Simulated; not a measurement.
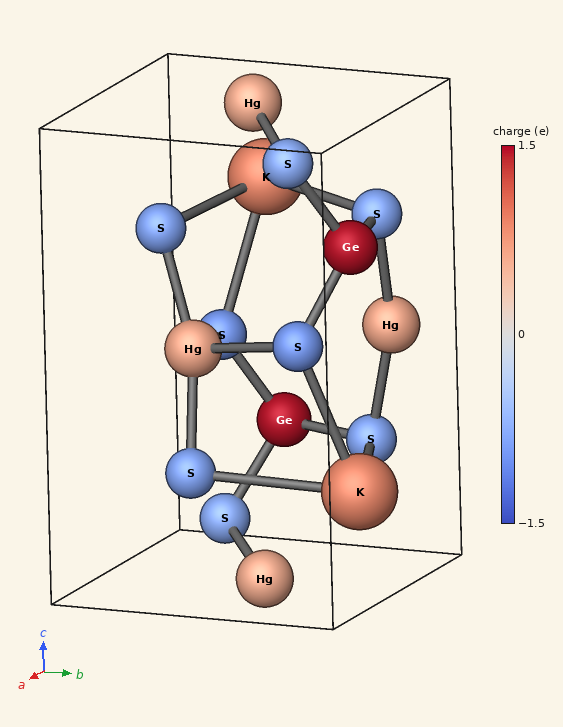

The structure above is drawn in ball-and-stick style and viewed slightly off an axis. The lines enclose the simulation cell; boundary atoms appear with their images. The atoms of this K$_{2}$Hg$_{3}$Ge$_{2}$S$_{8}$ cell are coloured by their Bader charge.

Run with DFT, PAW plane waves, r2SCAN and these settings: a 500 eV plane-wave basis, a 4×4×3 k-point grid, Fermi-Dirac smearing of 0.065 eV, no spin polarisation.

> Give the charges by element.

Most positive: Ge; most negative: S. Charges: about K +0.8 e; Hg +0.6 e; Ge +1.5 e; S -0.9 to -0.7 e.

Provenance: a measured structure from the Crystallography Open Database, scaled to 99.6 % of the listed volume; not relaxed. It was run through an electronic-structure code as a DFT input.

Cost: the run behind this (15 atoms in its input) took 4.9 min (wall time) on one thread (processor not recorded). The program was a development build.
